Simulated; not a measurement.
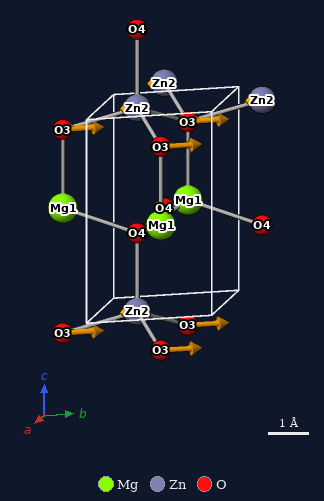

Lattice vibrations of crystalline MgZnO$_{2}$, space group P3m1 (No. 156), at the zone centre. The optical levels lie at 129 (×2), 305, 371 (×2), 424, 508 (×2), 512 cm⁻¹. One mode is drawn. The orange arrows are the displacements of the atoms (eigenvector over the root of the mass), of arbitrary overall length and sign. Style: ball-and-stick. Shown: the cell of the calculation, slightly off an axis.

The calculation used DFT PBE, scalar-relativistic, plane waves, PAW. Settings: plane-wave cutoff 420 eV; k-point mesh 12 × 12 × 6; occupations fixed; no spin polarisation.

Frequencies are those without the non-analytic (LO–TO) term.

**Which of these frequencies is the drawn mode's?**

The level at 371 cm⁻¹. This is the E mode (doubly degenerate; one member of the set is drawn), optical level 3 of 6, counted from below, infrared- and Raman-active by symmetry. The O (1c) atoms hardly move; the O (1b) sublattice moves against the Zn and Mg sublattices, along b; it stretches the O–Zn bonds (2.01 Å); the kinetic energy is shared as O 84 %, Zn 15 %, Mg 1 %. Its infrared intensity is 18 (D/Å)²/amu for the set.

Cost: the PBE phonon run behind this took 17 min on one thread of Arm Neoverse V2, with a peak memory of 1.4 GiB. Command: `dft run input.yaml --threads 1 --pin off --max-ram 2560MiB --backend cpu --events-out ev --progress --plain --runs-dir out`. The host was shared with other jobs. The program was a development build.
